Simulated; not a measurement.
A series of calculations on ScB$_{2}$

Part 1: Relaxation

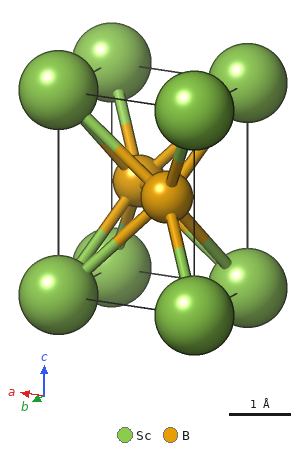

Starting structure of crystalline ScB₂ (set up in P6/mmm). The picture is a ball-and-stick view of the cell of the calculation, seen from a free direction.

Case: biaxial strain in the a-b plane of +3.0 %; c and atoms relaxed.

Theory: DFT PBEsol, scalar-relativistic, plane waves, PAW.

Input file:
```yaml
crystal:
  lattice:
    - [3.219799461, 0.0, 0.0]
    - [-1.6098997305, 2.7884281283, 0.0]
    - [0.0, 0.0, 3.4209830503]
  atoms:
    - { symbol: Sc, position: [0.0, 0.0, 0.0] }
    - { symbol: B, position: [0.3333333333, 0.6666666667, 0.5] }
    - { symbol: B, position: [0.6666666667, 0.3333333333, 0.5] }
basis:
  ecutwfc: 420
kpoints:
  mp_grid: { grid: [18, 18, 16] }
hamiltonian:
  xc: pbesol
scf:
  occupations: { method: gaussian, width: 0.1 }
output:
  forces: true
  stress: true
  eigenvalues: true
relax:
  adjacent_minimum: "off"
  f_tol: 0.008
  max_steps: 40
  cell: { stress_tol: 0.015, fix: [a, b, gamma] }
```

Run as
```bash
dft run input.yaml --threads 1 --pin off --max-ram 2560MiB --backend cpu --events-out ev --progress --plain --runs-dir out
```

What does the optimiser find from here?

Over 4 accepted moves (6 points after the start) the energy falls by 0.6 meV per atom. All forces vanish by symmetry, so only the cell relaxes. Pressure: −8.58 GPa at the start and −9.67 GPa at the end. At 2 points the geometry stayed and the basis and grid were re-selected for the new cell (energy shift of 0.1 meV per atom at most each time). No atom moves by more than 0.005 Å relative to the cell. The drawn cell changes as follows: a = b unchanged at 3.220 Å, c 3.421 → 3.446 Å (+0.7 %); the volume changes by +0.7 %. Among the contacts that change: Sc1–B2 2.526 → 2.535 Å. The space group stays P6/mmm (No. 191).

Part 2: Relaxation

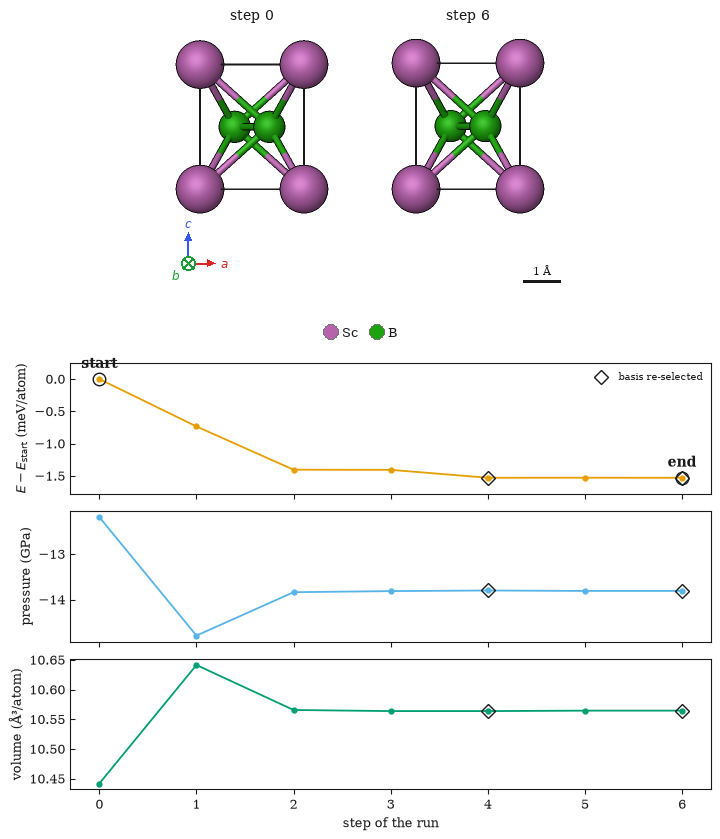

First and last geometry of a relaxation of crystalline ScB$_{2}$ (set up in P6/mmm), with the history of the run. Style: ball-and-stick. Shown: the cell of the calculation, along the b axis.

Case: biaxial strain in the a-b plane of +4.5 %; c and atoms relaxed.

Theory: DFT PBEsol, scalar-relativistic, plane waves, PAW. Set-up: plane-wave cutoff 420 eV; k-point mesh 18 × 18 × 16; occupations gaussian; smearing width 0.1 eV; no spin polarisation; cell relaxed at fixed a, b, gamma; force threshold 0.008 eV/Å; at most 40 steps.

Did the run converge, and what did it change?

It converged. The energy falls by 1.5 meV per atom in 4 accepted moves (6 points after the start). All forces vanish by symmetry, so only the cell relaxes. Pressure: −12.19 GPa at the start and −13.81 GPa at the end. The SCF was repeated twice at an unchanged geometry on a basis and grid sized afresh for the cell, which shifted the energy by 0.1 meV per atom at most. The atoms keep their places relative to the cell (all moves are under 0.005 Å). The drawn cell changes as follows: a = b unchanged at 3.267 Å, c 3.390 → 3.429 Å (+1.2 %); the volume changes by +1.2 %. Some distances before and after: Sc–Sc 3.390 → 3.429 Å, B–Sc 2.536 → 2.549 Å. The space group stays P6/mmm (No. 191).

```tsv
step	E − E(0), meV/atom	pressure, GPa	volume, Å³/atom	note
0	0.00	-12.19	10.442	
1	-0.73	-14.79	10.641	
2	-1.40	-13.84	10.566	
3	-1.41	-13.81	10.564	
4	-1.53	-13.80	10.564	same geometry, new basis
5	-1.53	-13.81	10.565	
6	-1.53	-13.81	10.565	same geometry, new basis
```

Part 3: Series

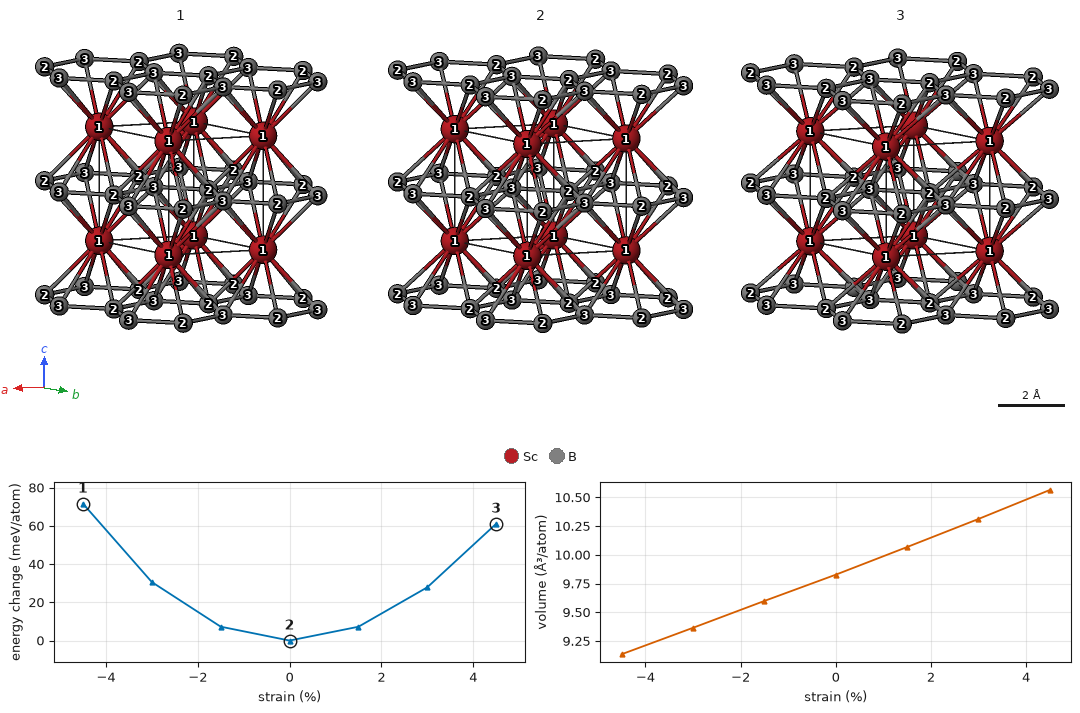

Members of a series of calculations on solid ScB₂ (set up in P6/mmm), marked on the first curve. Style: ball-and-stick. Shown: the cell of the calculation, from a free direction.

These are results of DFT PBEsol, scalar-relativistic, plane waves, PAW, not measurements. Settings: plane-wave cutoff 420 eV; k-point mesh 18 × 18 × 16; occupations gaussian; smearing width 0.1 eV; no spin polarisation.

Which kind of strain is it, and how does the structure respond?

Biaxial strain in the a–b plane, c and atoms relaxed. 1 (strain −4.5 %): energy change 71.6 meV/atom, volume 9.14 Å³ per atom. 2 (strain 0.0 %): energy change 0.0 meV/atom, volume 9.83 Å³ per atom. 3 (strain 4.5 %): energy change 61.1 meV/atom, volume 10.56 Å³ per atom. The rest compares 1 with 3. The drawn cell changes as follows: a = b 2.985 → 3.267 Å (+9.4 %), c 3.551 → 3.429 Å (−3.4 %); the volume changes by +15.6 %. Some distances before and after: B–B 1.724 → 1.886 Å, B–Sc 2.474 → 2.549 Å.

Wall times with 3 atoms in the input, where recorded: PBEsol single point, 6.1 s on one thread of Arm Neoverse V1; PBEsol cell relaxation (6 runs), 16 to 31 s each on one thread of Intel Xeon 6975P-C (Granite Rapids). Each time covers all that its run computed. The hosts were shared, so the times are rough. The program was a development build.
